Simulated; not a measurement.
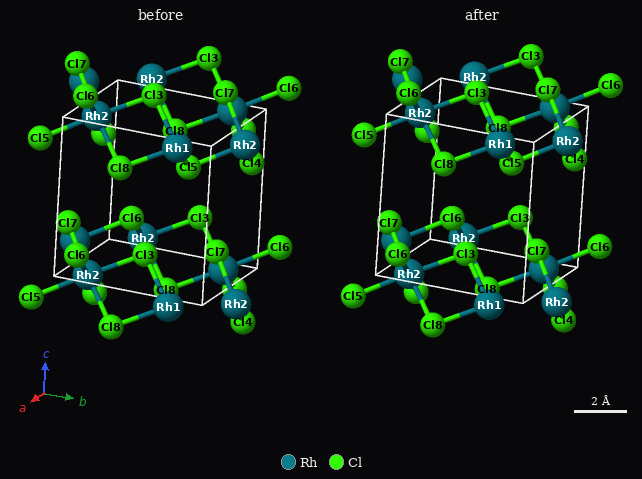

The structure of solid RhCl$_{3}$ (built on the database structure type) before (left) and after (right) a relaxation, at one scale.

Style: ball-and-stick. Shown: the cell of the calculation, slightly off an axis.

The calculation used DFT, PBEsol, plane waves, PAW.

Input file:
```yaml
crystal:
  lattice:
    - [3.0002754998, -5.1965482352, 0.0]
    - [3.0002754998, 5.1965482352, 0.0]
    - [-1.9598718244, 0.0, 5.8831228992]
  atoms:
    - { symbol: Rh, position: [0.16664375, 0.83335625, 0.0] }
    - { symbol: Rh, position: [0.83335625, 0.16664375, 0.0] }
    - { symbol: Cl, position: [0.92422239, 0.57279534, 0.22317285] }
    - { symbol: Cl, position: [0.42720466, 0.07577761, 0.77682715] }
    - { symbol: Cl, position: [0.77830611, 0.77830611, 0.77618475] }
    - { symbol: Cl, position: [0.22169389, 0.22169389, 0.22381525] }
    - { symbol: Cl, position: [0.57279534, 0.92422239, 0.22317285] }
    - { symbol: Cl, position: [0.07577761, 0.42720466, 0.77682715] }
kpoints:
  mp_grid: { grid: [4, 4, 4] }
hamiltonian:
  xc: pbesol
scf:
  occupations: { method: fermi_dirac, width: 0.03 }
relax:
  f_tol: 0.01
  cell: {}
  max_steps: 120
```

Run as
```bash
dft run input.yaml --threads 4 --pin off --max-ram 4608MiB --backend cpu --events-out ev --progress --plain --runs-dir out
```

Summarise the run.

The largest moves relative to the cell, 0.063 Å, are those of Cl5 and Cl6. Cl5 goes along [1 1 1]. Rh stays in place. The volume changes by +1.0 %, with a = b 6.000 → 5.962 Å (−0.6 %), c 6.201 → 6.291 Å (+1.4 %), α 99.1° → 98.3°, β 99.1° → 98.3°. Among the contacts that change: Rh1–Cl3 2.350 → 2.327 Å. The space group stays C2/m (No. 12). After 5 accepted moves (6 points after the start) the energy has fallen by 5.2 meV per atom. The largest force component goes from 0.33 to 0.0019 eV/Å. The pressure goes from −2.09 to 0.00 GPa. The SCF was repeated once at an unchanged geometry on a basis and grid sized afresh for the cell, which shifted the energy by less than 0.05 meV per atom at most. The run took 13 s on 4 threads of Intel(R) Xeon(R) Platinum 8488C (Sapphire Rapids), with other jobs on the host, peak memory 0.69 GiB.
